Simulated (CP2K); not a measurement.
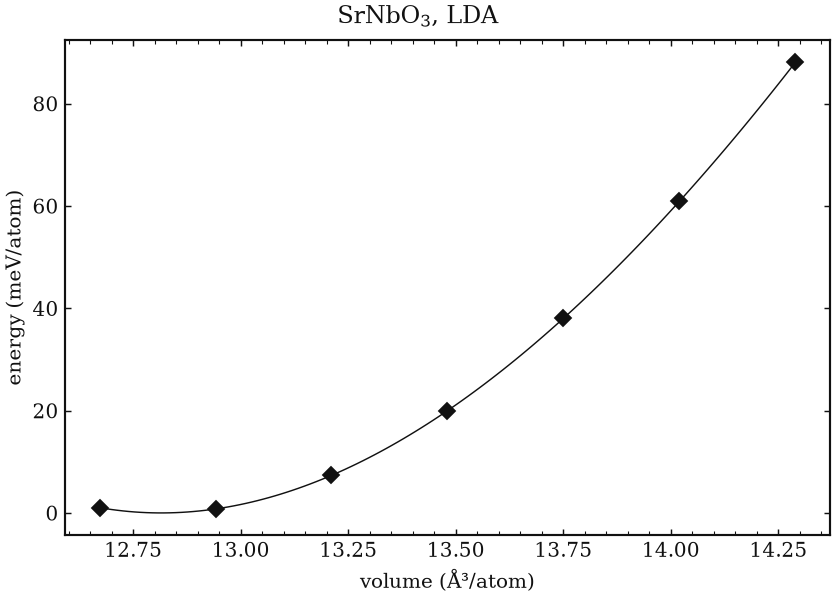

The plot gives the computed energy against volume for SrNbO₃, space group Pm-3m (No. 221).

Structure:
```yaml
crystal:
  lattice:
    - [4.06969, 0.00000, 0.00000]
    - [0.00000, 4.06969, 0.00000]
    - [0.00000, 0.00000, 4.06969]
  atoms:
    - { symbol: Nb, position: [0.00000, 0.00000, 0.00000] }
    - { symbol: Sr, position: [0.50000, 0.50000, 0.50000] }
    - { symbol: O, position: [0.50000, 0.00000, 0.00000] }
    - { symbol: O, position: [0.00000, 0.00000, 0.50000] }
    - { symbol: O, position: [0.00000, 0.50000, 0.00000] }
```

How it was computed, with CP2K 2026.2: DFT in Gaussian orbitals with a plane-wave density, no spin polarisation; energies at scaled volumes of the given cell, shape and fractions fixed, counted from the fit's minimum, third-order Birch-Murnaghan fit. Level: LDA.

k mesh 7×7×7; occupations Fermi–Dirac; smearing width 0.05 eV; potentials GTH PADE with UZH TZVP basis; density cutoff 8163 eV; program settings ngrids 4, basis sets Nb TZVP-MOLOPT-PBE-GTH-q13, basis sets Sr TZVP-MOLOPT-PBE-GTH-q10, basis sets O TZVP-MOLOPT-PBE-GTH-q6, cutoff ry 600 Ry.

From this curve and the settings, what does the calculation give for the pressure at the same points?

The pressure falls from 2.30 GPa at volume 12.67 Å³/atom to −17.33 GPa at 14.29 Å³/atom, and changes sign near 12.82 Å³/atom.

```csv
volume (Å³/atom),pressure (GPa)
12.67,2.30
12.94,-1.96
13.21,-5.76
13.48,-9.16
13.75,-12.20
14.02,-14.91
14.29,-17.33
```

The LDA equation of state behind this (5 atoms in its input) took 4.1 min of wall time on 4 threads of Arm Neoverse V1. The host was shared, so the time is rough.
